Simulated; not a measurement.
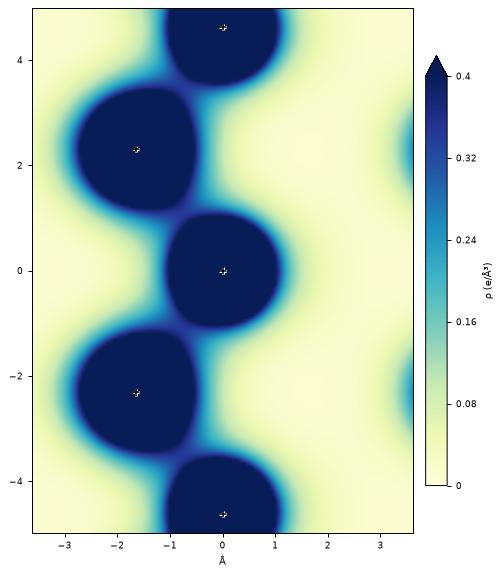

The valence electron density on a plane through atoms (crosses mark nuclei in the plane).

These are results of DFT PBE+D3(BJ), scalar-relativistic, plane waves, PAW, not measurements.

Candidates:
A. In₈Sb₈H₂O (slab), a = 9.26 Å, b = 9.26 Å, c = 23.04 Å, α = 90.00°, β = 90.00°, γ = 120.00°. 
B. InSb, a = 6.55 Å, b = 6.55 Å, c = 6.55 Å, α = 90.00°, β = 90.00°, γ = 90.00°. Space group F-43m.

Which system is this?

Answer. Candidate B: InSb on the (110) plane of the conventional cell, which holds In and Sb. In–Sb (2.83 Å): ρ is about 0.35 e/Å³ halfway.

Of two timed runs behind this (inputs of 2 to 19 atoms), the shorter took 9.5 s of wall time and the longer 12 min, on 4 threads of Arm Neoverse V2. The hosts were shared with other jobs. The program was a development build.
